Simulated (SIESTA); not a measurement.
# TlBiSe2: 7 runs along one coordinate

System: TlBiSe2 (R-3m, 4 atoms in the cell).
Method: Kohn-Sham DFT of a periodic cell, PBEsol, PseudoDojo 0.4 standard, converted to PSML, no spin polarisation (SIESTA 5.4.2).

The 7 runs differ only in the geometry, by an even scaling of the cell at fixed fractional positions. The structure derives from a Materials Project entry.

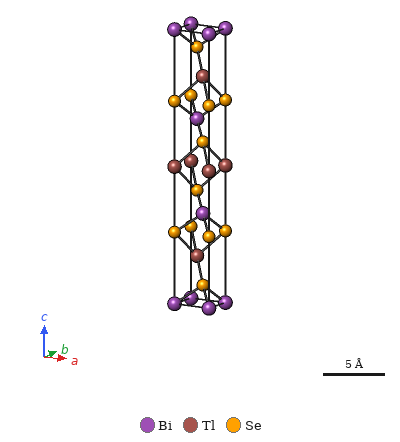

Figure 1. The structure of run 4 (ball-and-stick view of the cell 3 times as large as that of the calculation, set on its symmetry axes, seen slightly off an axis). An atom can appear more than once, as a periodic image.

### Input of run 4
```
SystemName                      TlBiSe2
SystemLabel                     TlBiSe2
NumberOfSpecies                 3
NumberOfAtoms                   4
%block ChemicalSpeciesLabel
  1  83 Bi
  2  81 Tl
  3  34 Se
%endblock ChemicalSpeciesLabel

LatticeConstant                 1.0 Ang
%block LatticeVectors
     2.1411642013     1.2362017280     7.5849806900
    -2.1411642013     1.2362017280     7.5849806900
     0.0000000000    -2.4724034560     7.5849806900
%endblock LatticeVectors
AtomicCoordinatesFormat         Fractional
%block AtomicCoordinatesAndAtomicSpecies
     0.0000000000     0.0000000000     0.0000000000  1  Bi
     0.5000000000     0.5000000000     0.5000000000  2  Tl
     0.2611963700     0.2611963700     0.2611963700  3  Se
     0.7388036300     0.7388036300     0.7388036300  3  Se
%endblock AtomicCoordinatesAndAtomicSpecies

%block kgrid.MonkhorstPack
    7   0   0  0.0
    0   7   0  0.0
    0   0   7  0.0
%endblock kgrid.MonkhorstPack
XC.Functional                   GGA
XC.Authors                      PBEsol
PAO.BasisSize                   DZP
PAO.EnergyShift                 0.003 Ry
Mesh.Cutoff                     500 Ry
OccupationFunction              FD
ElectronicTemperature           0.05 eV
MaxSCFIterations                120
SCF.MustConverge                false
SCF.Mixer.Method                Pulay
SCF.Mixer.Weight                0.25
SCF.Mixer.History               8
SCF.DM.Tolerance                5.0e-05
SCF.H.Tolerance                 1.0e-03 eV
WriteForces                     true
Charge.Mulliken                 end
Charge.Hirshfeld                end
Charge.Voronoi                  end
SaveRho                         true
SaveElectrostaticPotential      true
%block PAO.Basis
  Bi 4
  n=6 0 2
    5.772 0.000
  n=6 1 2
    8.065 0.000
  n=5 2 2
    3.889 0.000
  n=6 2 1
    8.065
  Tl 4
  n=6 0 2
    6.602 0.000
  n=6 1 2
    9.500 0.000
  n=5 2 2
    4.502 0.000
  n=6 2 1
    9.500
  Se 4
  n=4 0 2
    5.129 0.000
  n=4 1 2
    6.708 0.000
  n=3 2 2
    2.662 0.000
  n=4 2 1
    6.708
%endblock PAO.Basis
```

Command:
```bash
siesta TlBiSe2.fdf > TlBiSe2.out 2>&1
```

Lattice vectors (Å) and fractional positions of run 4:
```
   2.141164    1.236202    7.584981
  -2.141164    1.236202    7.584981
   0.000000   -2.472403    7.584981
Bi  0.000000  0.000000  0.000000
Tl  0.500000  0.500000  0.500000
Se  0.261196  0.261196  0.261196
Se  0.738804  0.738804  0.738804
```

Run 3 has the same physical settings and fractional positions; its lattice vectors (Å) are:
```
   2.126794    1.227905    7.534073
  -2.126794    1.227905    7.534073
   0.000000   -2.455810    7.534073
```

### Results, with one run withheld

| run | volume per atom (Å³) | free energy per atom, from the lowest run given (meV) | pressure (GPa) | gap on the mesh (eV) |
| --- | --- | --- | --- | --- |
| 1 | 28.308 | 11.80 | 2.94 | 0.05 |
| 2 | 28.911 | 4.05 | 1.66 | 0.10 |
| 3 | 29.513 | ? | ? | ? |
| 4 | 30.115 | 0.00 | −0.49 | 0.19 |
| 5 | 30.717 | 3.62 | −1.41 | 0.23 |
| 6 | 31.320 | 10.50 | −2.22 | 0.27 |
| 7 | 31.922 | 20.21 | −2.93 | 0.30 |

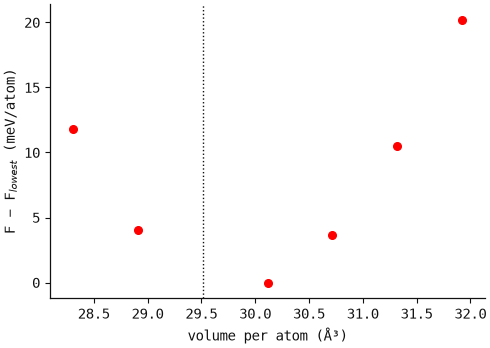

Figure 2. Free energy per atom of the runs given; the dotted line marks run 3.

Estimate the energy of run 3 from the others.

A cubic polynomial in V^(−2/3) (the Birch–Murnaghan form), fitted to the 6 runs given, misses them by at most 0.11 meV per atom. With x = V^(−2/3) − 0.10318 Å⁻², it reads F = 0.29842 − 1532.7 x + 9.4825e+05 x² − 7.0794e+06 x³ (meV per atom). At run 3 it gives 0.15 meV per atom, and the run itself gives 0.00. The slope of the fit gives a pressure −dF/dV of 0.50 GPa there, and the run prints 0.52 GPa. The fit has its minimum at 29.818 Å³ per atom, where V d²F/dV² gives 48.1 GPa. Cell shape and fractional positions are held, so this is the stiffness under even scaling; the relaxed bulk modulus wasn't computed. The gap on the mesh goes, without turning, from 0.05 eV in run 1 to 0.30 eV in run 7; run 3 has 0.15 eV. These are gaps of this functional on this mesh, which can miss the band edges; they aren't the measured gap.

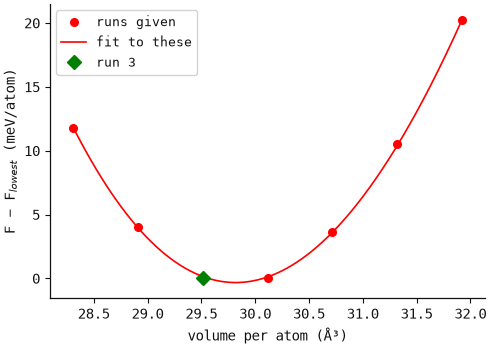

Figure 3. The fit and the withheld run.

### Some lines of the output (run 3)
```
[...]
outcell: Cell volume (Ang**3)        :    118.0514
stepf: Fermi-Dirac step function
siesta: Etot    =    -10471.044520
siesta: FreeEng =    -10471.044544
        iscf     Eharris(eV)        E_KS(eV)     FreeEng(eV)     dDmax    Ef(eV) dHmax(eV)
siesta: E_KS(eV) =           -10472.0422
siesta: E_KS - E_eggbox =    -10472.0422
siesta: Etot    =    -10472.042244
siesta: FreeEng =    -10472.042568
siesta:         Fermi =      -4.435830
siesta: Cell volume =        118.051396 Ang**3
    Orbital volume contribution        =           4.513747 eV
```

Notes: Points of doubt noted for this run: mulliken charges of long orbitals. Spin–orbit coupling is left out, which matters for Bi and Tl. With a small basis of atomic orbitals these values can differ much from converged plane-wave results.

Cost: 7 timed runs behind this (PBEsol single point; inputs of 4 atoms) took 3.7 to 4.5 min of wall time each (median 4.2 min), on one thread of Arm Neoverse V1. The hosts were shared with other jobs, which can slow a run.
